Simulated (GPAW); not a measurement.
# BaMn2As2 (I4/mmm) in GPAW: reference runs

How does BaMn2As2 come out in PBEsol? The cell is run as given.

Program: GPAW 26.7.0. These are calculated values, not measurements. Logs are shortened: lines on timing, memory, paths and dates and some standing lists are left out, and cuts for length are marked. The log counts tension as positive stress, the text compression.

## (1) The crystal as given

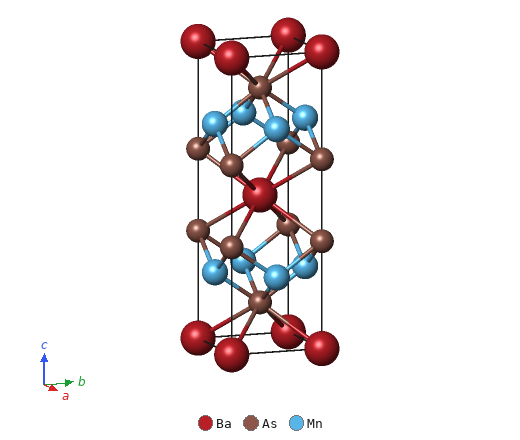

The structure, seen slightly off an axis (barium red, arsenic brown, manganese blue).

The cell is a database's computed one.

## (2) Single point, PBEsol, collinear spin, ferromagnetic start

Input file run.py:

```python
from ase import Atoms
from ase.dft.bandgap import bandgap
from ase.io import write
from ase.units import Bohr, GPa
from ase.parallel import parprint
from gpaw import GPAW, PW, setup_paths
from gpaw.elf import elf_from_dft_calculation

setup_paths.insert(0, '.')

atoms = Atoms(['Ba', 'As', 'As', 'Mn', 'Mn'],
              cell=[[-2.1318397545, 2.1318397545, 6.6904855244],
                    [2.1318397545, -2.1318397545, 6.6904855244],
                    [2.1318397545, 2.1318397545, -6.6904855244]],
              scaled_positions=[[0.0, 0.0, 0.0],
                                [0.36192328, 0.36192328, 0.0],
                                [0.63807672, 0.63807672, 0.0],
                                [0.25, 0.75, 0.5],
                                [0.75, 0.25, 0.5]],
              pbc=True)
atoms.set_initial_magnetic_moments([0.0, 0.0, 0.0, 4.0, 4.0])

calc = GPAW(mode=PW(600),
            xc='PBEsol',
            kpts={'size': (9, 9, 9), 'gamma': True},
            occupations={'name': 'fermi-dirac', 'width': 0.05},
            nbands=44,
            convergence={'density': 1e-05, 'energy': 1e-05},
            maxiter=150,
            txt='gpaw.txt')
atoms.calc = calc
energy = atoms.get_potential_energy()
forces = atoms.get_forces()
stress = atoms.get_stress()
calc.write('gs.gpw')
write('result.traj', atoms)
parprint(f'Energy: {energy:.6f} eV')
parprint('Forces (eV/A):')
parprint(forces.round(4))
parprint('Stress (GPa):', (stress / GPa).round(3))
parprint('Moments:', calc.get_magnetic_moments().round(3))
parprint('Fermi level:', round(calc.get_fermi_level(), 4), 'eV')
parprint(f'Gap: {bandgap(calc)[0]:.4f} eV, direct: {bandgap(calc, direct=True)[0]:.4f} eV')

# fields on the real-space grid
write('density.cube', atoms, data=calc.get_pseudo_density() * Bohr**3)
write('potential.cube', atoms, data=calc.get_electrostatic_potential())
write('spin.cube', atoms, data=(calc.get_pseudo_density(spin=0) - calc.get_pseudo_density(spin=1)) * Bohr**3)
write('elf.cube', atoms, data=elf_from_dft_calculation(calc).data)
```

Potentials or basis: PAW data sets generated in the run's folder for this functional, pw.

Command:

```bash
gpaw-setup -f PBEsol As Ba Mn
OMP_NUM_THREADS=1 mpirun -n 4 gpaw python run.py
```

gpaw.txt:

```text
__  _  _
 | _ |_)|_||  |
 |__||  | ||/\| - 26.7.0

Input parameters:
  mode=PW(ecut=600.0),
  convergence={'density': 1e-05, 'energy': 1e-05},
  kpts=MonkhorstPack(size=(9, 9, 9), gamma=True),
  maxiter=150,
  nbands=44,
  occupations=Occupations(name='fermi-dirac', width=0.05),
  xc=XC(name='PBEsol')

Diagonalizing LCAO Hamiltonian
Converting LCAO to pw mode

       As

       AsMn
            Mn

       Ba

Atoms  # Å, Bohr magnetons
|   | symbol |         x |         y |        z |    initial magnetic moments |
|---|--------|-----------|-----------|----------|-----------------------------|
| 0 |     Ba |  0.000000 |  0.000000 | 0.000000 | ( 0.0000,  0.0000,  0.0000) |
| 1 |     As |  0.000000 | -0.000000 | 4.842885 | ( 0.0000,  0.0000,  0.0000) |
| 2 |     As | -0.000000 |  0.000000 | 8.538086 | ( 0.0000,  0.0000,  0.0000) |
| 3 |     Mn |  2.131840 |  0.000000 | 3.345243 | ( 0.0000,  0.0000,  4.0000) |
| 4 |     Mn | -0.000000 |  2.131840 | 3.345243 | ( 0.0000,  0.0000,  4.0000) |

Unit cell  # Å
| periodic |         x |         y |         z |  lengths |     angles |
|----------|-----------|-----------|-----------|----------|------------|
|      yes | -2.131840 |  2.131840 |  6.690486 | 7.338398 | 146.223639 |
|      yes |  2.131840 | -2.131840 |  6.690486 | 7.338398 | 146.223639 |
|      yes |  2.131840 |  2.131840 | -6.690486 | 7.338398 |  48.514703 |

Number of symmetries: 16
Symmetry operations  # r_c * U_cc + t_c -> r_c
|    | kind |            matrix            |
|----|------|------------------------------|
|  0 |  σ   |  1, 1, 1,  0, 0,-1,  0,-1, 0 |
|  1 |  C4  |  1, 1, 1,  0, 0,-1, -1, 0, 0 |
|  2 |  E   |  1, 0, 0,  0, 1, 0,  0, 0, 1 |
|  3 |  σ   |  1, 0, 0,  0, 1, 0, -1,-1,-1 |
|  4 |  σ   |  0, 1, 0,  1, 0, 0,  0, 0, 1 |
|  5 |  C2  |  0, 1, 0,  1, 0, 0, -1,-1,-1 |
|  6 |  C2  |  0, 0, 1, -1,-1,-1,  1, 0, 0 |
|  7 |  S4  |  0, 0, 1, -1,-1,-1,  0, 1, 0 |
|  8 |  C4  |  0, 0,-1,  1, 1, 1,  0,-1, 0 |
|  9 |  σ   |  0, 0,-1,  1, 1, 1, -1, 0, 0 |
| 10 |  σ   |  0,-1, 0, -1, 0, 0,  1, 1, 1 |
| 11 |  C2  |  0,-1, 0, -1, 0, 0,  0, 0,-1 |
| 12 |  C2  | -1, 0, 0,  0,-1, 0,  1, 1, 1 |
| 13 |  i   | -1, 0, 0,  0,-1, 0,  0, 0,-1 |
| 14 |  S4  | -1,-1,-1,  0, 0, 1,  1, 0, 0 |
| 15 |  C2  | -1,-1,-1,  0, 0, 1,  0, 1, 0 |

BZ-sampling:
  Number of BZ points: 729
  Number of IBZ points: 75

  Monkhorst-Pack size: [9, 9, 9]
  Monkhorst-Pack shift: [0, 0, 0]

K-points  # in reciprocal-cell coordinates
|     |                                coordinates |     weight |
|-----|--------------------------------------------|------------|
|   0 | (  0.00000000,   0.00000000,   0.00000000) | 0.00137174 |
|   1 | (  0.11111111,  -0.11111111,   0.00000000) | 0.00548697 |
|   2 | (  0.11111111,  -0.11111111,   0.11111111) | 0.00548697 |
|   3 | (  0.11111111,   0.00000000,   0.00000000) | 0.01097394 |
|   4 | (  0.11111111,   0.11111111,  -0.11111111) | 0.00274348 |
|   5 | (  0.22222222,  -0.22222222,   0.00000000) | 0.00548697 |
|   6 | (  0.22222222,  -0.22222222,   0.11111111) | 0.01097394 |
|   7 | (  0.22222222,  -0.22222222,   0.22222222) | 0.00548697 |
|   8 | (  0.22222222,  -0.11111111,   0.00000000) | 0.02194787 |
|   9 | (  0.22222222,  -0.11111111,   0.11111111) | 0.01097394 |
| ... |                                            |            |
[... 99 lines left out ...]

Reference energy: -407076.239543  # eV

eigensolver:
  PPCG
  Converge bands: occupied
  niter=2

density mixing:
  MSR1-Mixer
  Pratt-step length: 0.05
  Maximum mixing coefficient: 0.75
  Old densities: 10
  SVD Regularization: 0.005
  Good broyden scale: 1.0
  Trust region scale: 1.0
  Backstep threshold: 4.0
  History deletion threshold: 6.0
  Fourier metric: weight=20.0, sigma=0.015

occupation numbers:
  Fermi-Dirac:
    width: 0.0500  # eV

poisson solver:
  ecut: 4800.0  # eV

xc functional:
  name: PBEsol with 2 nearest neighbor stencil

convergence criteria:
- Maximum integral of absolute [dens]ity change: 1e-05 electrons / valence electron
- Maximum [total energy] change in last 3 cyles: 1e-05 eV / valence electron
- Maximum integral of absolute [eigenst]ate change: 4e-08 eV^2 / valence electron
maximum number of iterations: 150

SCF iterations
|iter     | |      energy | eigst |  dens |  magmom |
|---------|-|-------------|-------|-------|---------|
|iter:   1| |  -35.170397 | +0.29 |       |  +8.0313|
|iter:   2| |  -35.024207 | -1.45 | -1.15 |  +7.9955|
|iter:   3| |  -34.872663 | -2.46 | -1.25 |  +7.9329|
|iter:   4| |  -34.877542 | -2.59 | -1.39 |  +7.8585|
|iter:   5| |  -34.900822 | -3.24 | -1.66 |  +7.7953|
|iter:   6| |  -34.910364 | -3.38 | -1.94 |  +7.7168|
|iter:   7| |  -34.911373 | -4.62 | -2.47 |  +7.6983|
|iter:   8| |  -34.911703 | -5.16 | -2.79 |  +7.6879|
|iter:   9| |  -34.911775c| -5.56 | -3.16 |  +7.6804|
|iter:  10| |  -34.911784c| -6.91 | -3.74 |  +7.6776|
|iter:  11| |  -34.911781c| -7.85c| -4.19 |  +7.6772|
|iter:  12| |  -34.911780c| -8.11c| -4.73 |  +7.6770|
|iter:  13| |  -34.911780c| -8.47c| -5.09c|  +7.6768|

Converged in 13 steps
Energy contributions relative to reference atoms: (reference = -407076.239543)

Energy contributions:
  Kinetic:          19.379452
  Coulomb:         -16.073731
  Zero:              0.231547
  External:          0.000000
  Xc:              -38.429195
  Entropy:          -0.039705
  Spinorbit:         0.000000
  ----------------------------
  Free energy:     -34.931633
  Extrapolated:    -34.911780

dipole moment: (-27.009648, -27.009648, 3.932771)  # |e|*Ang

Total magnetic moment: (0.000000, 0.000000, 7.676773)

Local magnetic moments
|        x |        y |         z |
|----------|----------|-----------|
| 0.000000 | 0.000000 |  0.017350 |  # Ba   0
| 0.000000 | 0.000000 | -0.055344 |  # As   1
| 0.000000 | 0.000000 | -0.055344 |  # As   2
| 0.000000 | 0.000000 |  3.524661 |  # Mn   3
| 0.000000 | 0.000000 |  3.524661 |  # Mn   4

Fermi level: 6.708
Eigenvalues  # (at kpt = [0.000, 0.000, 0.000])
| band index |      eig [eV] | occ [0-1] |      eig [eV] | occ [0-1] |
|------------|---------------|-----------|---------------|-----------|
|          0 |       -74.016 |     1.000 |       -70.157 |     1.000 |
|        ... |               |           |               |           |
|         16 |         3.024 |     1.000 |         4.531 |     1.000 |
|         17 |         3.024 |     1.000 |         4.580 |     1.000 |
|         18 |         3.578 |     1.000 |         4.580 |     1.000 |
|         19 |         3.917 |     1.000 |         4.581 |     1.000 |
|         20 |         3.917 |     1.000 |         6.313 |     1.000 |
|         21 |         4.371 |     1.000 |         7.181 |     0.000 |
[... 8 lines left out ...]
|         30 |         7.996 |     0.000 |         9.406 |     0.000 |
|         31 |         8.127 |     0.000 |         9.406 |     0.000 |
|        ... |               |           |               |           |
|         43 |        15.183 |     0.000 |        15.588 |     0.000 |

No gap
No difference between direct/indirect transitions

Forces  # eV/Ang
|        x |        y |        z |
|----------|----------|----------|
|  0.00000 |  0.00000 |  0.00000 |  # Ba   0
|  0.00000 |  0.00000 | -0.80696 |  # As   1
| -0.00000 | -0.00000 |  0.80696 |  # As   2
| -0.00000 | -0.00000 |  0.00000 |  # Mn   3
|  0.00000 |  0.00000 |  0.00000 |  # Mn   4

Stress tensor  # eV/Ang^3
|         x |        y |         z |
|-----------|----------|-----------|
|  0.041370 | 0.000000 | -0.000000 |
|  0.000000 | 0.041370 |  0.000000 |
| -0.000000 | 0.000000 |  0.045005 |

# Writing to gs.gpw (mode='')
```

Wall time 6.1 min (4 MPI ranks of Arm Neoverse V1, shared host); peak memory 0.49 GiB.

What came out:

* Free energy: -34.9316 eV
* Pressure: -6.8 GPa
* Largest force: 0.807 eV/Å
* Band gap on the k mesh: none (metal or under the smearing width)
* Net moment: 7.68 μB per cell
* Site moments: Ba +0.02; As -0.06; Mn +3.52 μB

Forces in eV/Å, atoms in the order of the input:
```
Ba   0.000  0.000  0.000
As   0.000  0.000 -0.807
As   0.000  0.000  0.807
Mn   0.000  0.000  0.000
Mn   0.000  0.000  0.000
```

Stress tensor (GPa, compression positive):
```
-6.63  0.00  0.00
 0.00 -6.63  0.00
 0.00  0.00 -7.21
```

Levels at points of the mesh, in eV from the Fermi level:
Spin up:
```
           k point  band 25  band 26  band 27  band 28  band 29  band 30  band 31  band 32  band 33  band 34
(0.00, 0.00, 0.00)    -1.33    -1.33    -1.04     0.34     1.01     1.01     1.29     1.42     3.25     3.29
```
Spin down:
```
           k point  band 17  band 18  band 19  band 20  band 21  band 22  band 23  band 24  band 25  band 26
(0.00, 0.00, 0.00)    -2.18    -2.13    -2.13    -2.13    -0.40     0.47     0.65     0.83     1.41     1.41
```

Axes a, b and c in the maps are those of the conventional cell.

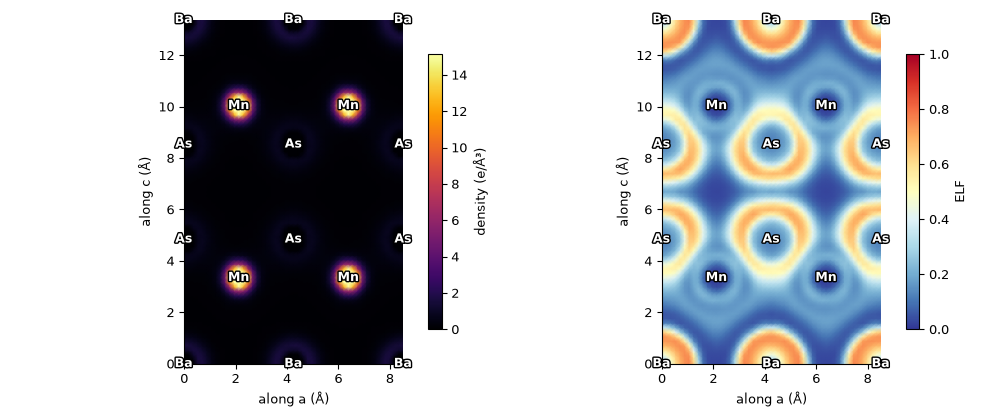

Density (left) and ELF (right) in the ac plane at y = 0.000 (fractional), which holds Ba and As and Mn. Only atoms in the plane are labelled; the density scale stops at 15.14 e/Å³. Both are smooth pseudo-fields of the valence electrons: close to the nuclei they are not physical.

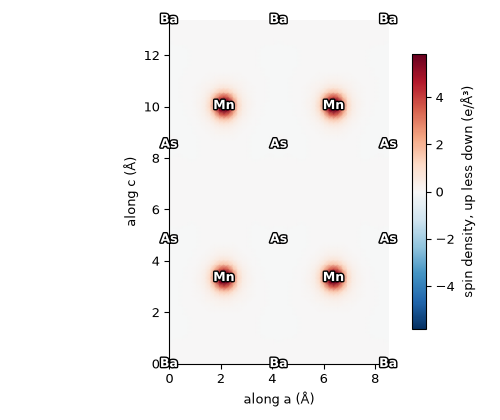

Spin density in the ac plane at y = 0.000 (fractional), which holds Ba and As and Mn.

Maxima of ELF: 0.72 beside As, off the lines to its neighbours, 1.2 Å from As.

Caveat: only a ferromagnetic start was run, and an antiferromagnetic order may lie lower in energy; the program warned that so skewed a cell can give wrong results.
